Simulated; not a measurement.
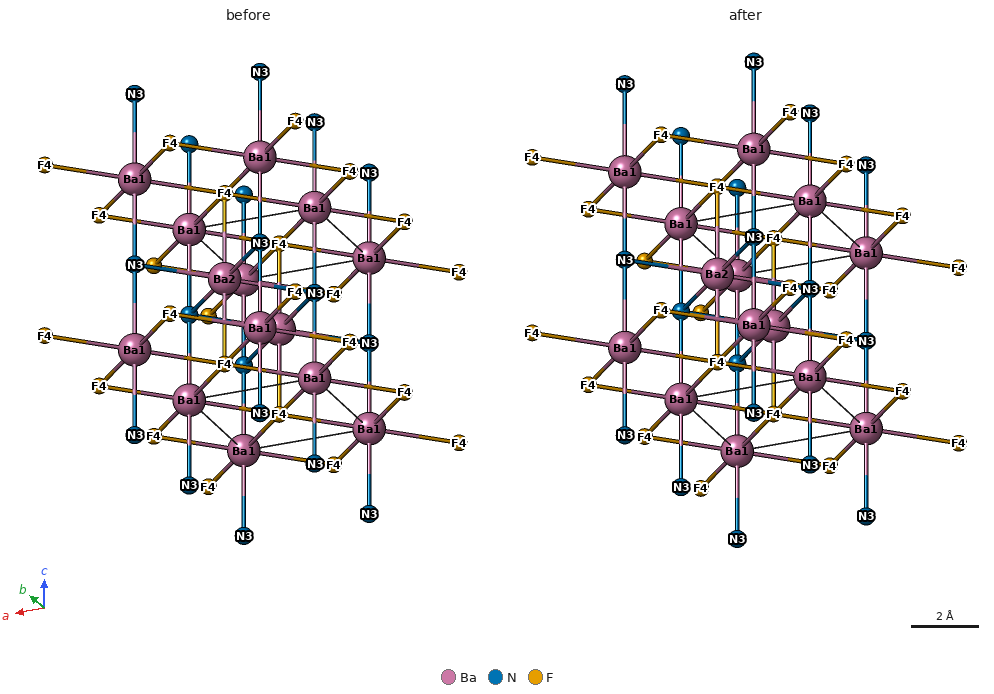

Left: a symmetric starting cell of Ba₂NF. Right: the same structure after one change, at the same scale. Style: ball-and-stick. Shown: the cell of the calculation, repeated 1 × 2 × 1 with one cell outlined, from a free direction.

Method: DFT r2SCAN, scalar-relativistic, plane waves, PAW. Set-up: plane-wave cutoff 500 eV; k-point mesh 10 × 10 × 8; occupations gaussian; smearing width 0.1 eV; no spin polarisation.

> What was changed?

All lengths are scaled by +2.9 % (volume +8.9 %), the atoms keeping their fractional coordinates. No relaxation follows. The starting cell wasn't computed here and needn't be at equilibrium, so pressure and forces aren't due to the change alone.

> What does the change do?

The pressure is −5.3 GPa (not all of it need come from the change, since the unchanged cell can be under pressure at this level too). The principal stresses (compression positive) are −6.7 GPa along c and −4.6 GPa across it. All forces vanish by symmetry. Among the bonded contacts that change: Ba–N 2.905 → 2.989 Å, Ba–F 2.905 → 2.989 Å, Ba–N 2.799 → 2.880 Å, Ba–F 2.799 → 2.880 Å. The space group stays P4/mmm (No. 123).

The r2SCAN single point behind this (4 atoms in its input) took 68 s of wall time on one thread (processor not recorded). The command was `dft run input.yaml --threads 1 --pin off --max-ram 1331MiB --backend cpu --events-out ev --progress --plain --runs-dir out`. The program was a development build.
